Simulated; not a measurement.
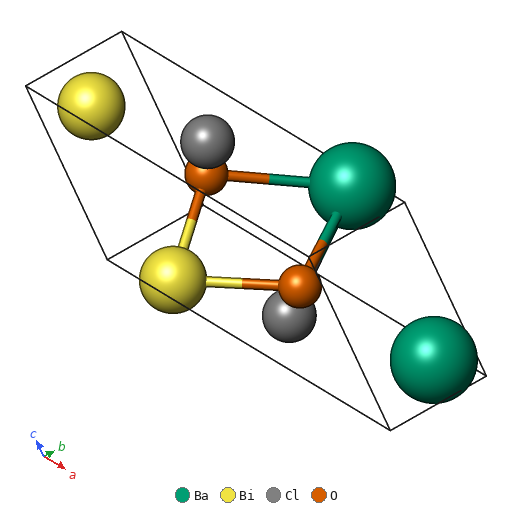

System: BaBiClO₂, space group I4mm (No. 107). The picture shows the cell.

Input file:
```
crystal:
  lattice:
    - [-2.0397696162, 2.0397696162, 6.8893422973]
    - [2.0397696162, -2.0397696162, 6.8893422973]
    - [2.0397696162, 2.0397696162, -6.8893422973]
  atoms:
    - { symbol: Ba, position: [0.8614338724, 0.8614338724, 0.0] }
    - { symbol: Bi, position: [0.1733889494, 0.1733889494, 0.0] }
    - { symbol: Cl, position: [0.480137085, 0.480137085, 0.0] }
    - { symbol: O, position: [0.7425195466, 0.2425195466, 0.5] }
    - { symbol: O, position: [0.2425195466, 0.7425195466, 0.5] }
basis:
  ecutwfc: 420
  ecutrho_ratio: 4
kpoints:
  mp_grid: { grid: [10, 10, 10] }
hamiltonian:
  xc: pbe
scf:
  occupations: { method: fixed }
output:
  forces: true
  stress: true
  eigenvalues: true
  polarization: {}
elastic:
  mode: relaxed_ion
  stencil: two_point
```

Run as:
```bash
dft run input.yaml --threads 8 --pin off --max-ram 15360MiB --backend cpu --events-out ev --progress --plain --runs-dir out
```

Computed with an electronic-structure code: plane-wave density functional theory, PAW datasets, fixed occupations: proper piezoelectric stress tensor with relaxed ions (rows x y z of polarisation, columns xx yy zz yz xz xy, engineering shears) from finite strains and Berry phases. Level: PBE, no spin polarisation.

PAW set soft_2; wave cutoff 420 eV; k mesh 10×10×10.

Describe the result: the piezoelectric tensor e in Voigt notation.

The largest components, equal in size at 0.782 C/m², are e15 and e24. Five components exceed 1 % of the largest: e15 = 0.782, e24 = 0.782, e31 = 0.381, e32 = 0.381, e33 = 0.529 C/m².

```
      xx     yy     zz     yz     xz     xy
x  0.000  0.000  0.000  0.000  0.782  0.000
y  0.000  0.000  0.000  0.782  0.000  0.000
z  0.381  0.381  0.529  0.000  0.000  0.000
```

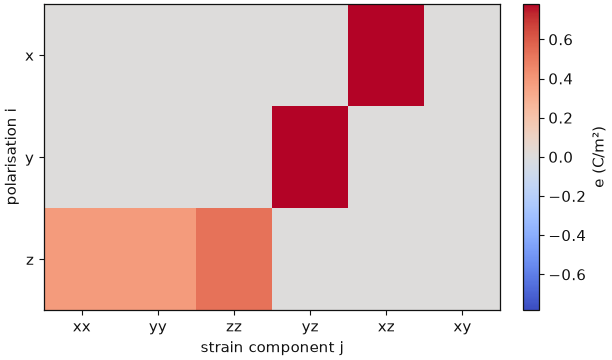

Keep in mind: the structure is elastically unstable.

The PBE elastic-constant run behind this (5 atoms in its input) needed 9.3 min (wall time) on 8 threads of Arm Neoverse V1, with a peak memory of 1.6 GiB. The host was shared with other jobs. The program was a development build.
